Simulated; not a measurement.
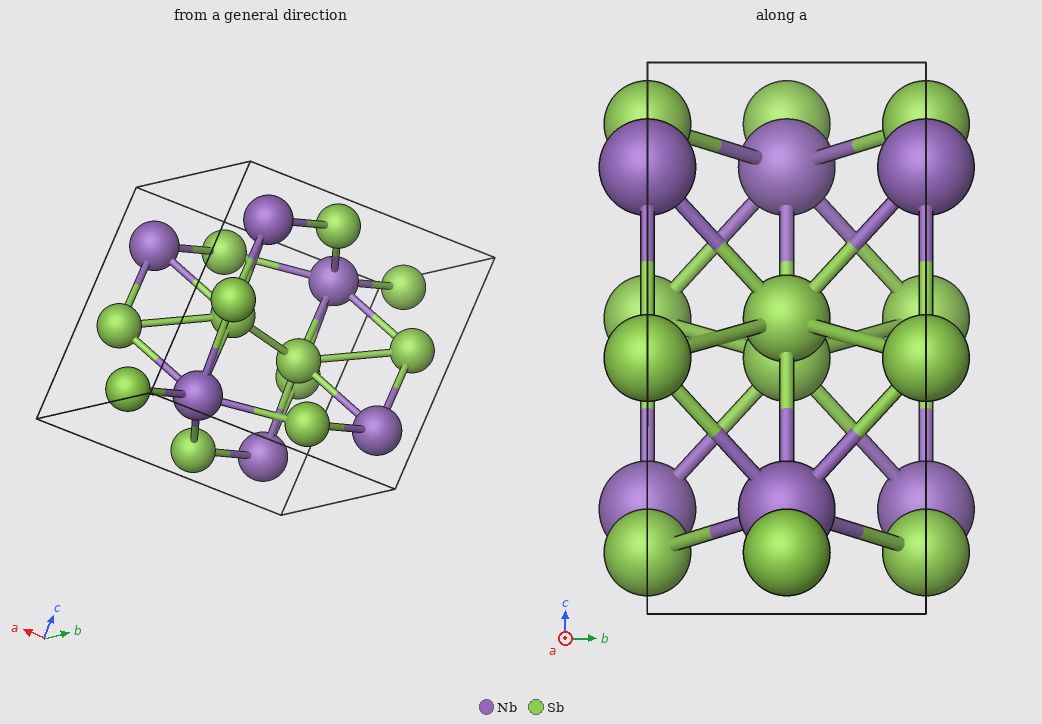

The crystal in a ball-and-stick representation, seen from a general direction and along the a axis. Atoms at the boundary of the conventional unit cell (the box) are drawn once for each face, edge or corner they touch.

Connected in the drawing: Nb–Sb up to 3.65 Å, Sb–Sb up to 3.22 Å (cut-off distances).

**Work out the formula from the picture.**

NbSb2. The cell holds 4 Nb, 8 Sb, counting shared atoms by their share.

**Space group?**

C2/m (No. 12), with Nb on 4i, Sb on 4i and Sb on 4i.

**How far does the bonding extend?**

The bonds build a three-dimensional framework.

The structure was taken from a measured structure from the Crystallography Open Database. It was relaxed at fixed volume with the program, DFT PBE, spin-orbit coupling, plane waves, PAW.

Cost: the PBE fixed-volume relaxation with spin-orbit coupling behind this (6 atoms in its input) took 4 min of wall time on 4 threads of Arm Neoverse V2, with a peak memory of 2.2 GiB. The host was shared, so the time is rough. The program was a development build.
